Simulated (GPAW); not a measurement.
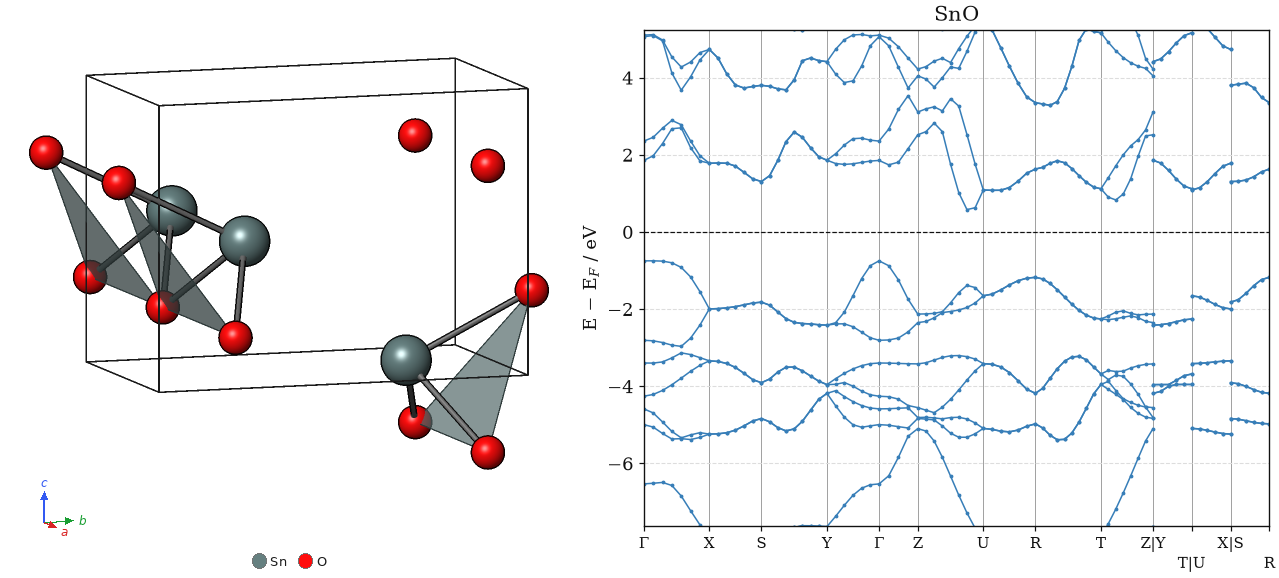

Band structure of SnO, space group Pmn2_1 (No. 31), 4 atoms in the cell (a = 3.36 Å, b = 5.67 Å, c = 4.22 Å, α = 90.00°, β = 90.00°, γ = 90.00°), beside the structure. Level of theory: PBEsol, PAW data sets generated in the run's folder for this functional, no spin polarisation, no spin-orbit coupling, 5×3×4 k mesh, 800 eV cutoff; code GPAW. Energies are counted from the Fermi level.

A semiconductor. The gap along this path is 1.33 eV and indirect, from the valence-band top at Γ to the conduction-band bottom between Z and U; the smallest direct gap is 1.96 eV, between Z and U. The top valence level at Γ is a single band, not degenerate (spin aside). The top valence band spans 1.7 eV and the lowest conduction band 2.2 eV. The direct gaps are 3.13 eV at S, 4.65 eV at Z and 4.28 eV at Y.

LDA, GGA and most meta-GGA functionals understate gaps. The cell is at −4 GPa in this functional. The usual form of SnO is litharge (tetragonal). In reduced coordinates of the cell that was run, X is (−0.5, 0, 0), S is (−0.5, 0, −0.5), Y is (0, 0, −0.5), Z is (0, −0.5, 0), U is (−0.5, −0.5, 0), R is (−0.5, −0.5, −0.5) and T is (0, −0.5, −0.5).

Run time: the PBEsol band structure behind this (4 atoms in its input) took 1.9 min on one thread of Intel Xeon 6975P-C (Granite Rapids). The host was shared with other jobs.
